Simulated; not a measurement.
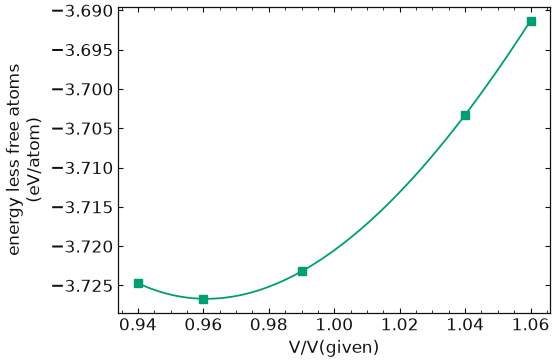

The plot gives the computed energy less free atoms against V/V(given) for Sn, space group I4/mmm (No. 139).

Cell as given: a = 3.683 Å, b = 3.683 Å, c = 3.683 Å, α = 128.82°, β = 128.82°, γ = 75.31°; 1 atom.

How it was computed, with an electronic-structure code: periodic Kohn-Sham DFT of a crystal at fixed atoms, scaled to the stated factor times the given cell, energy less spherical unpolarised free atoms. Level: PBE.

- method: all-electron LAPW
- relativity: scalar
- k mesh: 18×18×18
- occupations: Fermi–Dirac
- smearing width: 0.03 eV
- basis error target: 1 (meV/atom)
- nucleus: Gaussian

V(given) is 29.51 Å³/atom.

**How stiff is the solid, and where is its volume at rest?**

A third-order Birch–Murnaghan fit gives V0 = 28.36 Å³/atom, B0 = 45.5 GPa and B′ = 4.9.

Note: the atomic fractions, and in a volume scan the shape, are frozen while scaling, which makes layered, chain and framework solids too stiff.

Timing: 5 timed runs behind this needed 17 to 20 s of wall time each (median 18 s), on one thread of Intel Xeon 6975P-C (Granite Rapids). The hosts were shared with other jobs. The program was a development build.
